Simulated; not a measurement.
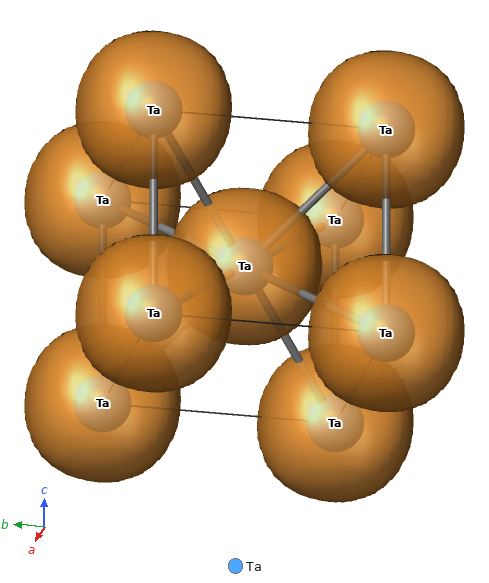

*Ta. Isosurface of the valence pseudo-density at 0.4 e/Å³ (orange), seen at an oblique angle. Sticks mark near contacts.*

Space group I4/mmm; changed on purpose from its base cell (strain +0.025 along x and y, -0.050 along z, atoms carried along); computed without spin polarisation.

These are results of DFT r2SCAN, scalar-relativistic, plane waves, PAW, not measurements.

The density is the valence pseudo-density of a PAW calculation; it isn't the true density close to the nuclei.

The calculation's input:

```
crystal:
  lattice:
    - [-1.692562, 1.692562, 1.568716]
    - [1.692562, -1.692562, 1.568716]
    - [1.692562, 1.692562, -1.568716]
  atoms:
    - { symbol: Ta, position: [0.0, 0.0, 0.0] }
basis:
  ecutwfc: 500
kpoints:
  mp_grid: { grid: [20, 20, 20] }
hamiltonian:
  xc: r2scan
scf:
  occupations: { method: gaussian, width: 0.15 }
output:
  forces: true
  stress: true
  eigenvalues: true
  write_density: true
  write_potential: true
  elf: true
  volumetric_format: npy
```

Run with:

```sh
dft run input.yaml --threads 1 --pin off --max-ram 2560MiB --backend cpu --events-out ev --progress --plain --runs-dir out
```

Below, planes, directions and counts refer to the conventional cell (a = 3.39 Å, b = 3.39 Å, c = 3.14 Å, α = 90.00°, β = 90.00°, γ = 90.00°).

Question: Which contacts does the surface bridge?

Answer: At this value the density breaks into separate islands; it holds about 75 % of the electrons treated as valence (semicore included). It bridges none of the near contacts. It is pinched off along the sampled Ta–Ta (2.86 Å) and Ta–Ta (3.14 Å) contacts. On the grid the lowest density along these lines, outside the cores, is 0.3 e/Å³ (Ta–Ta, 2.86 Å) and 0.25 e/Å³ (Ta–Ta, 3.14 Å).

Question: Does the calculation make it a metal, or give it a gap?

Answer: It has no gap at the Fermi level in this calculation.

Cost: the r2SCAN single point behind this took 22 s of wall time on one thread of Arm Neoverse V1, with a peak memory of 0.46 GiB. The host was shared, and the program was a development build.
